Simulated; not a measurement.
# Ge48N: geometry relaxation (part 1 of 3)

System: Ge48N (defect cell, 49 atoms in the cell).
Method: DFT PBE, scalar-relativistic, plane waves, PAW, spin-polarised.

The structure derives from an entry of the Crystallography Open Database. Figures and captions count atoms from 1; the log counts them from 0 in places.

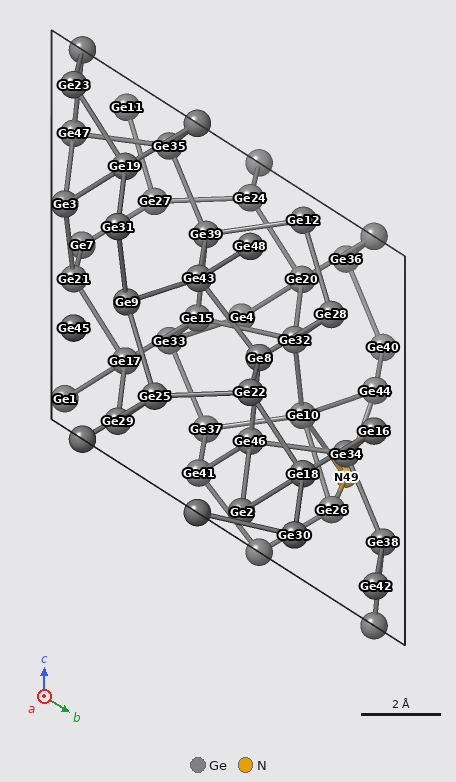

*The starting structure (ball-and-stick view of the cell of the calculation, along the a axis; atoms are numbered from 1 in the order of the input). An atom can appear more than once, as a periodic image.*

**Results in brief**

```tsv
quantity	value
outcome	converged
electrons treated	677
free energy	−206533.7019 eV
Fermi energy	9.993 eV
net moment of the cell	0.00 μB
integrated absolute moment	0.00 μB
final volume	981.80 Å³
largest force (length of the vector) at the end	0.052 eV/Å
hardware	8 threads of Intel Xeon @ 2.50GHz (Skylake/Cascade Lake), 192 GiB of memory available, shared host
wall time	15 min (CPU time 1.9 h)
peak memory	12 GiB
```

**Remarks**

Notes on the run: starting moments were lost or changed.

**Input**
```yaml
crystal:
  lattice:
    - [-5.93, 5.93, 6.98]
    - [5.93, -5.93, 6.98]
    - [5.93, 5.93, -6.98]
  atoms:
    - { symbol: Ge, position: [0.0375, 0.0375, 0.075] }
    - { symbol: Ge, position: [0.5375, 0.5375, 0.075] }
    - { symbol: Ge, position: [0.5375, 0.0375, 0.575] }
    - { symbol: Ge, position: [0.0375, 0.5375, 0.575] }
    - { symbol: Ge, position: [0.6625, 0.0875, 0.0] }
    - { symbol: Ge, position: [0.1625, 0.5875, 0.0] }
    - { symbol: Ge, position: [0.1618613616, 0.085895029, 0.4974167925], spin: 0.5 }
    - { symbol: Ge, position: [0.6625, 0.5875, 0.5] }
    - { symbol: Ge, position: [0.7125, 0.2125, 0.425] }
    - { symbol: Ge, position: [0.2131755632, 0.7104289365, 0.4225876149], spin: 0.5 }
    - { symbol: Ge, position: [0.2125, 0.2125, 0.925] }
    - { symbol: Ge, position: [0.7125, 0.7125, 0.925] }
    - { symbol: Ge, position: [0.8375, 0.4125, 0.0] }
    - { symbol: Ge, position: [0.3375, 0.9125, 0.0] }
    - { symbol: Ge, position: [0.3375, 0.4125, 0.5] }
    - { symbol: Ge, position: [0.8375, 0.9125, 0.5] }
    - { symbol: Ge, position: [0.3125, 0.20835, 0.27085] }
    - { symbol: Ge, position: [0.8118596096, 0.7111942604, 0.2733686108] }
    - { symbol: Ge, position: [0.8125, 0.20835, 0.77085] }
    - { symbol: Ge, position: [0.3125, 0.70835, 0.77085] }
    - { symbol: Ge, position: [0.3308778511, 0.0630169882, 0.3978949043] }
    - { symbol: Ge, position: [0.83335, 0.5625, 0.39585] }
    - { symbol: Ge, position: [0.83335, 0.0625, 0.89585] }
    - { symbol: Ge, position: [0.33335, 0.5625, 0.89585] }
    - { symbol: Ge, position: [0.6875, 0.29165, 0.22915] }
    - { symbol: Ge, position: [0.1930295431, 0.7925168521, 0.2286328108], spin: 0.5 }
    - { symbol: Ge, position: [0.1875, 0.29165, 0.72915] }
    - { symbol: Ge, position: [0.6875, 0.79165, 0.72915] }
    - { symbol: Ge, position: [0.41665, 0.1875, 0.10415] }
    - { symbol: Ge, position: [0.919165436, 0.6873126239, 0.1023499742], spin: 0.5 }
    - { symbol: Ge, position: [0.91665, 0.1875, 0.60415] }
    - { symbol: Ge, position: [0.41665, 0.6875, 0.60415] }
    - { symbol: Ge, position: [0.0625, 0.33335, 0.39585] }
    - { symbol: Ge, position: [0.5625, 0.83335, 0.39585] }
    - { symbol: Ge, position: [0.5625, 0.33335, 0.89585] }
    - { symbol: Ge, position: [0.0625, 0.83335, 0.89585] }
    - { symbol: Ge, position: [0.04165, 0.4375, 0.22915] }
    - { symbol: Ge, position: [0.54165, 0.9375, 0.22915] }
    - { symbol: Ge, position: [0.54165, 0.4375, 0.72915] }
    - { symbol: Ge, position: [0.04165, 0.9375, 0.72915] }
    - { symbol: Ge, position: [0.1875, 0.41665, 0.10415] }
    - { symbol: Ge, position: [0.6875, 0.91665, 0.10415] }
    - { symbol: Ge, position: [0.6875, 0.41665, 0.60415] }
    - { symbol: Ge, position: [0.1897608685, 0.9158479849, 0.6059260009], spin: 0.5 }
    - { symbol: Ge, position: [0.95835, 0.0625, 0.27085] }
    - { symbol: Ge, position: [0.45835, 0.5625, 0.27085] }
    - { symbol: Ge, position: [0.45835, 0.0625, 0.77085] }
    - { symbol: Ge, position: [0.95835, 0.5625, 0.77085] }
    - { symbol: "N", position: [0.0850603261, 0.8333490657, 0.3356009673], spin: 0.5 }
magnetization:
  spin_polarized: true
basis:
  ecutwfc: 420
  fft_grid_basis: typed
kpoints:
  mp_grid: { grid: [2, 2, 2] }
hamiltonian:
  xc: pbe
  pseudopotentials: { kind: paw }
scf:
  occupations: { method: gaussian, width: 0.05 }
output:
  forces: true
  stress: false
  eigenvalues: false
  bader: false
  write_density: false
  volumetric_format: npy
  populations: true
relax:
  adjacent_minimum: "off"
  max_steps: 30
  f_tol: 0.05
```

Run as:
```bash
dft run input.yaml --threads 8 --pin off --max-ram 16384MiB --backend cpu --events-out ev --progress --plain --runs-dir out
```

**The program's output**
```
settings of this run that can trade accuracy for cost: output.eigenvalues: false. Do not mix this run's numbers with those of runs without the same settings; the input reference describes each key
Engine: dft, x86_64-unknown-linux-gnu
Pseudopotentials: kind: paw
Pseudopotential: Ge, paw, valence charge 14, recommended cutoff 420 eV (normal), Ge.paw
Pseudopotential: N, paw, valence charge 5, recommended cutoff 420 eV (normal), N.paw
Functional definition: PBE
  parameter kappa = 0.804
  parameter beta = 0.06672455060314922
  exchange = pbe_x(kappa = kappa, mu = beta*pi^2/3)
  correlation = pbe_c(beta = beta)
Crystal: 49 atoms, lattice volume = 981.804 Å³
Basis set: ecut = 420 eV, 19211 PW (Γ), exchange–correlation on 150×150×150 points (8 copies of the dense FFT grid, shifted against one another)
Bands: 408, of which v1, the nominal top of the filled ones, is band 339 counted from 1 (338 counted from 0)
Symmetry: 1 space group operations
Space group: P1 (ITA 1), of the structure as read, at distance tolerance 9.9e-5 Å
Magnetic group: BNS 1.1 (UNI 1), of the structure as read, at distance tolerance 9.9e-5 Å
k-points: 8
Non-local potential: Ge, projectors of the file, l = 0: 2, l = 1: 2, l = 2: 3, l = 3: 1
Non-local potential: N, projectors of the file, l = 0: 2, l = 1: 2, l = 2: 1
PAW form: soft (Blöchl's): semilocal exchange-correlation on the pseudo side does not see the compensation charge
PAW one-centre angular grid: Ge, 590 points (default); XC on 64 Gauss nodes
PAW one-centre angular grid: N, 110 points (default); XC on 64 Gauss nodes
Initial density: superposition of atomic densities (chi_scale 0.1, normalization cell, long waves kept (reshape's long-wave potential 0.33 eV rms))
Starting moments: Σ|m| = 3 μB on 6 of 49 sites
Initial wavefunctions: pseudopotential atomic-orbital guess
Functional: x = pbe(κ = 0.804, μ = 0.2195149727645171), c = pbe(β = 0.06672455060314922)
SCF iter   1: F=—  HF=-206532.893564 eV  |F-HF|=—  |Δ(HF+E_count)|=         —  Δρ=2.46e-2 (↑2.46e-2 ↓2.42e-2)  dr2=2.55e1  dr2_m=2.45e0  M=0.729 μB ∫|m|=0.782 μB  β_m=0.30  ethr=3.10e-3  ⟨swp⟩=6.0  Hψ=23322  notcnv=0
preconditioner: auto → Kerker (q_TF=auto, 2.564 Å⁻¹)  [metal: Δε(μ)=0.005 eV  Ē_g=22.214 eV  σ=0.050 eV  W_gap=0.05  n_scr=288 (ndim 8)  ℏωp=30.8 eV  f_vac=0.000  D(μ)=14.72/eV (n_scr^D=62)]
spin=Collinear: Kerker preconditioning applied to the charge; magnetization (m = ρ↑ − ρ↓) channel mixes plain (no charge-response kernel on spin).
SCF iter   2: F=—  HF=-206531.932558 eV  |F-HF|=—  |Δ(HF+E_count)|=   9.61e-1  Δρ=1.78e-2 (↑1.75e-2 ↓1.78e-2)  dr2=1.18e1  dr2_m=1.23e0  M=0.632 μB ∫|m|=0.686 μB  β_m=0.30  ethr=3.10e-3  ⟨swp⟩=1.9  Hψ=7562  notcnv=0  defer=98
SCF iter   3: F=—  HF=-206531.055471 eV  |F-HF|=—  |Δ(HF+E_count)|=   8.77e-1  Δρ=1.07e-2 (↑1.04e-2 ↓1.07e-2)  dr2=3.56e0  dr2_m=6.13e-1  M=0.636 μB ∫|m|=0.670 μB  β_m=0.30  ethr=1.74e-3  ⟨swp⟩=2.0  Hψ=5965  notcnv=0  defer=336
SCF iter   4: F=—  HF=-206530.532508 eV  |F-HF|=—  |Δ(HF+E_count)|=   5.23e-1  Δρ=6.57e-3 (↑6.57e-3 ↓6.11e-3)  dr2=3.29e-1  dr2_m=3.07e-1  M=0.616 μB ∫|m|=0.644 μB  β_m=0.30  ethr=5.26e-4  ⟨swp⟩=2.5  Hψ=8643  notcnv=0  defer=970
SCF iter   5: F=—  HF=-206530.563730 eV  |F-HF|=—  |Δ(HF+E_count)|=   3.12e-2  Δρ=4.64e-3 (↑4.64e-3 ↓4.02e-3)  dr2=1.57e-1  dr2_m=1.54e-1  M=0.579 μB ∫|m|=0.607 μB  β_m=0.30  ethr=4.85e-5  ⟨swp⟩=2.0  Hψ=11641  notcnv=0  defer=985
SCF iter   6: F=—  HF=-206530.567163 eV  |F-HF|=—  |Δ(HF+E_count)|=   3.43e-3  Δρ=3.02e-3 (↑3.02e-3 ↓2.97e-3)  dr2=2.30e-2  dr2_m=7.82e-2  M=0.548 μB ∫|m|=0.576 μB  β_m=0.30  ethr=2.32e-5  ⟨swp⟩=2.0  Hψ=7129  notcnv=0  defer=985
SCF iter   7: F=—  HF=-206530.569483 eV  |F-HF|=—  |Δ(HF+E_count)|=   2.32e-3  Δρ=2.33e-3 (↑1.96e-3 ↓2.33e-3)  dr2=6.53e-3  dr2_m=4.00e-2  M=0.525 μB ∫|m|=0.552 μB  β_m=0.30  ethr=3.40e-6  ⟨swp⟩=2.0  Hψ=11638  notcnv=0  defer=985
SCF iter   8: F=—  HF=-206530.574388 eV  |F-HF|=—  |Δ(HF+E_count)|=   4.90e-3  Δρ=1.54e-3 (↑1.50e-3 ↓1.54e-3)  dr2=1.03e-3  dr2_m=2.06e-2  M=0.503 μB ∫|m|=0.529 μB  β_m=0.30  ethr=9.65e-7  ⟨swp⟩=2.0  Hψ=11261  notcnv=0  defer=994
Mixer restart at iter 8: flushing history
spin-set hold released at iteration 8 (site moments contracting): the magnetisation degrees of freedom join the quasi-Newton model from the next iteration; the mixer history was flushed
SCF iter   9: F=—  HF=-206530.575783 eV  |F-HF|=—  |Δ(HF+E_count)|=   1.40e-3  Δρ=1.10e-3 (↑1.10e-3 ↓1.10e-3)  dr2=7.43e-4  dr2_m=1.09e-2  M=0.483 μB ∫|m|=0.509 μB  β_m=0.65  ethr=1.53e-7  ⟨swp⟩=2.0  Hψ=10956  notcnv=0  defer=994
SCF iter  10: F=—  HF=-206530.578579 eV  |F-HF|=—  |Δ(HF+E_count)|=   2.80e-3  Δρ=2.56e-4 (↑2.56e-4 ↓1.84e-4)  dr2=3.23e-4  dr2_m=4.13e-4  M=0.403 μB ∫|m|=0.427 μB  β_m=0.68  ethr=1.10e-7  ⟨swp⟩=2.9  Hψ=10976  notcnv=0  defer=994
SCF iter  11: F=—  HF=-206530.578795 eV  |F-HF|=—  |Δ(HF+E_count)|=   2.16e-4  Δρ=1.83e-4 (↑1.51e-4 ↓1.83e-4)  dr2=1.45e-4  dr2_m=2.45e-4  M=0.374 μB ∫|m|=0.396 μB  β_m=0.84  ethr=4.77e-8  ⟨swp⟩=2.2  Hψ=10960  notcnv=0  defer=994
SCF iter  12: F=—  HF=-206530.579259 eV  |F-HF|=—  |Δ(HF+E_count)|=   4.64e-4  Δρ=1.41e-4 (↑1.41e-4 ↓5.20e-5)  dr2=2.39e-4  dr2_m=6.53e-5  M=0.299 μB ∫|m|=0.315 μB  β_m=0.76  ethr=2.14e-8  ⟨swp⟩=2.9  Hψ=12234  notcnv=0  defer=994
SCF iter  13: F=—  HF=-206530.579365 eV  |F-HF|=—  |Δ(HF+E_count)|=   1.06e-4  Δρ=6.21e-5 (↑5.32e-5 ↓6.21e-5)  dr2=3.51e-6  dr2_m=2.94e-5  M=0.256 μB ∫|m|=0.270 μB  β_m=0.88  ethr=2.14e-8  ⟨swp⟩=2.4  Hψ=11710  notcnv=0  defer=994
SCF iter  14: F=—  HF=-206530.579469 eV  |F-HF|=—  |Δ(HF+E_count)|=   1.04e-4  Δρ=4.39e-5 (↑4.01e-5 ↓4.39e-5)  dr2=5.01e-6  dr2_m=1.55e-5  M=0.213 μB ∫|m|=0.224 μB  β_m=0.94  ethr=5.18e-10  ⟨swp⟩=4.0  Hψ=18704  notcnv=0
SCF iter  15: F=—  HF=-206530.579565 eV  |F-HF|=—  |Δ(HF+E_count)|=   9.62e-5  Δρ=2.95e-5 (↑2.46e-5 ↓2.95e-5)  dr2=6.18e-6  dr2_m=6.39e-6  M=0.152 μB ∫|m|=0.159 μB  β_m=0.95  ethr=5.18e-10  ⟨swp⟩=4.0  Hψ=19007  notcnv=0
SCF iter  16: F=—  HF=-206530.579628 eV  |F-HF|=—  |Δ(HF+E_count)|=   6.21e-5  Δρ=1.50e-5 (↑1.11e-5 ↓1.50e-5)  dr2=3.35e-6  dr2_m=1.18e-6  M=0.073 μB ∫|m|=0.076 μB  β_m=0.79  ethr=5.18e-10  ⟨swp⟩=4.0  Hψ=19013  notcnv=0
SCF iter  17: F=-206530.579636 eV  HF=-206530.579637 eV  |F-HF|=9.02e-7  |Δ(HF+E_count)|=   9.20e-6  Δρ=8.06e-6 (↑6.53e-6 ↓8.06e-6)  dr2=1.30e-6  dr2_m=3.80e-7  M=0.040 μB ∫|m|=0.042 μB  ethr=4.95e-10  ⟨swp⟩=4.0  Hψ=15715  notcnv=0
SCF 1 converged in 17 iterations: F = -206530.579636 eV  dr2 = 1.30e-6
  greatest PAW one-centre occupation: 0.998 electrons in one spin orbital (limit 2), on the Ge atom at site 9 (counted from 0), in its partial waves of l = 2
relax step   1: F+E_penalty+E_count = -206530.57963580 eV  Δ(F+E_penalty+E_count) = +0.000e0 eV  max|allowed force component| = 1.247e0 eV/Å  Δτ_max = 0.0000 Å  (17 SCF iters, dr2 threshold 6.25e-5 eV, accepted)
Initial density: handed on by an earlier stage of this run
Starting moments: Σ|m| = 3 μB on 6 of 49 sites; this step starts from the density that it was given
Initial wavefunctions: those handed on with the density
iter 1 solved again at ethr=4.58e-5 eV; its pass at ethr=3.10e-3 eV (dr2=3.10e-1 eV) is discarded
SCF iter   1: F=—  HF=-206531.847372 eV  |F-HF|=—  |Δ(HF+E_count)|=         —  Δρ=7.09e-3 (↑5.56e-3 ↓7.09e-3)  dr2=3.10e-1  dr2_m=2.22e-1  M=0.033 μB ∫|m|=0.088 μB  β_m=0.30  ethr=4.58e-5  ⟨swp⟩=1.0  Hψ=19526  notcnv=0  defer=998
preconditioner: auto → Kerker (q_TF=auto, 2.564 Å⁻¹)  [metal: Δε(μ)=0.047 eV  Ē_g=22.319 eV  σ=0.050 eV  W_gap=0.41  n_scr=288 (ndim 8)  ℏωp=30.8 eV  f_vac=0.000  D(μ)=10.23/eV (n_scr^D=42)]
spin=Collinear: Kerker preconditioning applied to the charge; magnetization (m = ρ↑ − ρ↓) channel mixes plain (no charge-response kernel on spin).
SCF iter   2: F=—  HF=-206531.930503 eV  |F-HF|=—  |Δ(HF+E_count)|=   8.31e-2  Δρ=5.07e-3 (↑4.03e-3 ↓5.07e-3)  dr2=1.88e-1  dr2_m=1.10e-1  M=0.032 μB ∫|m|=0.073 μB  β_m=0.65  ethr=4.58e-5  ⟨swp⟩=1.0  Hψ=5528  notcnv=0  defer=998
SCF iter   3: F=—  HF=-206532.008435 eV  |F-HF|=—  |Δ(HF+E_count)|=   7.79e-2  Δρ=4.06e-4 (↑3.90e-4 ↓4.06e-4)  dr2=8.72e-3  dr2_m=2.51e-4  M=0.024 μB ∫|m|=0.028 μB  β_m=0.80  ethr=2.77e-5  ⟨swp⟩=2.0  Hψ=9136  notcnv=0  defer=998
SCF iter   4: F=—  HF=-206532.008392 eV  |F-HF|=—  |Δ(HF+E_count)|=   4.31e-5  Δρ=2.13e-4 (↑1.84e-4 ↓2.13e-4)  dr2=2.79e-3  dr2_m=2.58e-5  M=0.018 μB ∫|m|=0.020 μB  β_m=0.72  ethr=1.29e-6  ⟨swp⟩=2.0  Hψ=10950  notcnv=0  defer=998
SCF iter   5: F=—  HF=-206532.007822 eV  |F-HF|=—  |Δ(HF+E_count)|=   5.70e-4  Δρ=7.54e-5 (↑7.54e-5 ↓6.16e-5)  dr2=5.80e-4  dr2_m=2.48e-6  M=0.014 μB ∫|m|=0.015 μB  β_m=0.86  ethr=4.12e-7  ⟨swp⟩=2.0  Hψ=11199  notcnv=0  defer=998
SCF iter   6: F=—  HF=-206532.007809 eV  |F-HF|=—  |Δ(HF+E_count)|=   1.34e-5  Δρ=5.41e-5 (↑4.25e-5 ↓5.41e-5)  dr2=2.45e-4  dr2_m=9.23e-7  M=0.010 μB ∫|m|=0.011 μB  β_m=0.86  ethr=8.57e-8  ⟨swp⟩=2.0  Hψ=7360  notcnv=0  defer=998
SCF iter   7: F=-206532.007733 eV  HF=-206532.007794 eV  |F-HF|=6.16e-5  |Δ(HF+E_count)|=   1.45e-5  Δρ=3.25e-5 (↑3.25e-5 ↓2.45e-5)  dr2=6.36e-5  dr2_m=4.54e-7  M=0.007 μB ∫|m|=0.008 μB  ethr=1.44e-8  ⟨swp⟩=1.9  Hψ=17655  notcnv=0
the starting moments were not kept: the SCF closed with an absolute magnetisation of 8.0e-3 μB, where they sum to 3 μB in size (6 sites). That is at most 0.1 of that sum. Measured as dr2_m measures the in/out step, that magnetisation stands 4.0e-6 eV from none, at or under the dr2_threshold of 9.7e-5 eV: it is no larger than a step whose dr2_m would equal this threshold.
SCF 2 converged in 7 iterations: F = -206532.007733 eV  dr2 = 6.36e-5
  greatest PAW one-centre occupation: 0.998 electrons in one spin orbital (limit 2), on the Ge atom at site 6 (counted from 0), in its partial waves of l = 2
relax step   2: F+E_penalty+E_count = -206532.00773251 eV  Δ(F+E_penalty+E_count) = -1.428e0 eV  max|allowed force component| = 1.133e0 eV/Å  Δτ_max = 0.1909 Å  (7 SCF iters, dr2 threshold 9.72e-5 eV, accepted)
[... from here on the SCF iterations and repeated set-up lines of each step are left out, up to the last step ...]
SCF 3 converged in 7 iterations: F = -206532.531619 eV  dr2 = 3.49e-5
```
